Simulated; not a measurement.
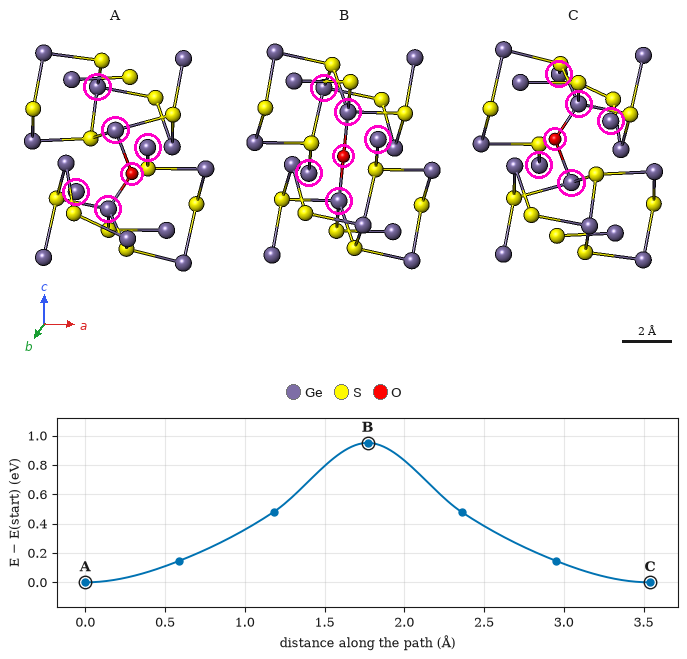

A nudged-elastic-band calculation for a defect cell of composition Ge8S8O (17 atoms in the cell). Images are numbered from 0 (start) to 6 (end). Frames A to C are images 0, 3, 6. A ball-and-stick model of the atoms within 5.2 Å of the middle of the path, seen from a free direction. The atoms that move most are ringed. Bonds to atoms that aren't drawn are left out.

Computed with DFT PBE, scalar-relativistic, plane waves, PAW.

Input file:
```yaml
crystal:
  lattice:
    - [0.0, -3.6648200634, -4.458243744]
    - [0.0, -3.6648200634, 4.458243744]
    - [-10.7854111416, 0.0, 0.0]
  atoms:
    - { symbol: Ge, position: [0.2296339945, 0.6518922492, 0.0858347967] }
    - { symbol: Ge, position: [0.7494086715, 0.057462601, 0.1343691785] }
    - { symbol: Ge, position: [0.8107919599, 0.4200452779, 0.8731942187] }
    - { symbol: Ge, position: [0.2692800433, 0.974279903, 0.8343653344] }
    - { symbol: Ge, position: [0.6885945441, 0.553324505, 0.3778284989] }
    - { symbol: Ge, position: [0.2111883189, 0.0452194689, 0.3748722183] }
    - { symbol: Ge, position: [0.2610003608, 0.4540924561, 0.5693950951] }
    - { symbol: Ge, position: [0.799853585, 0.9541922377, 0.6099837858] }
    - { symbol: S, position: [0.1205621553, 0.612230512, 0.3710878536] }
    - { symbol: S, position: [0.6485473513, 0.1242328796, 0.3593748775] }
    - { symbol: S, position: [0.8531563058, 0.3737457117, 0.6472977151] }
    - { symbol: S, position: [0.3713591958, 0.8775256693, 0.6402899987] }
    - { symbol: S, position: [0.1697741668, 0.0694945659, 0.159111631] }
    - { symbol: S, position: [0.6361025737, 0.635313259, 0.1581377553] }
    - { symbol: S, position: [0.8710166657, 0.8736874256, 0.8434415132] }
    - { symbol: S, position: [0.3794378447, 0.3617011052, 0.8489676064] }
    - { symbol: O, position: [0.3944760059, 0.8200271953, 0.9482290218] }
basis:
  ecutwfc: 420
  xc_grid: 2
kpoints:
  mp_grid: { grid: [3, 3, 2], shift: [0.0, 0.0, 0.5] }
hamiltonian:
  xc: pbe
scf:
  occupations: { method: gaussian, width: 0.02 }
output:
  forces: true
neb:
  images: 5
  f_tol: 0.05
  max_iterations: 70
  order_check: false
  final_atoms:
    - { symbol: Ge, position: [0.2307199567, 0.525720097, 0.1656346656] }
    - { symbol: Ge, position: [0.6892080401, 0.0799547221, 0.1268057813] }
    - { symbol: Ge, position: [0.7505913285, 0.442537399, 0.8656308215] }
    - { symbol: Ge, position: [0.2703660055, 0.8481077508, 0.9141652033] }
    - { symbol: Ge, position: [0.700146415, 0.5458077623, 0.3900162142] }
    - { symbol: Ge, position: [0.2389996392, 0.0459075439, 0.4306049049] }
    - { symbol: Ge, position: [0.2888116811, 0.4547805311, 0.6251277817] }
    - { symbol: Ge, position: [0.8114054559, 0.946675495, 0.6221715011] }
    - { symbol: S, position: [0.1286408042, 0.6224743307, 0.3597100013] }
    - { symbol: S, position: [0.6468436942, 0.1262542883, 0.3527022849] }
    - { symbol: S, position: [0.8514526487, 0.3757671204, 0.6406251225] }
    - { symbol: S, position: [0.3794378447, 0.887769488, 0.6289121464] }
    - { symbol: S, position: [0.1205621553, 0.1382988948, 0.1510323936] }
    - { symbol: S, position: [0.6289833343, 0.6263125744, 0.1565584868] }
    - { symbol: S, position: [0.8638974263, 0.864686741, 0.8418622447] }
    - { symbol: S, position: [0.3302258332, 0.4305054341, 0.840888369] }
    - { symbol: O, position: [0.1055239941, 0.6799728047, 1.0517709782] }
```

Run as
```bash
dft run input.yaml --threads 4 --pin off --max-ram 8192MiB --backend cpu --events-out ev --progress --plain --runs-dir out
```

> What happens along the path, and what is the barrier?

The O atom travels furthest, 2.04 Å from end to end, roughly along [−3 −1 1], on a path that bends up to 0.09 Å away from the straight line. It doesn't move alone: Ge (1.13 Å), Ge (1.13 Å) move with it. The two ends have the same energy, and the highest point, image 3, lies 0.95 eV above the start. The band converged in 8 iterations. The largest component of the band force went from 4.9 to 0.049 eV/Å. The climbing image converged on the top of the path. Its curvatures weren't checked.

Limits of the set-up: the periodic images lie only 5.8 Å apart, so the values are limited by the cell's size.

A run of the PBE path search behind this (17 atoms in its input) took 2.3 min of wall time on 4 threads of AMD EPYC 9R45 (Zen 5), with a peak memory of 2.3 GiB. The host was shared, and the program was a development build.
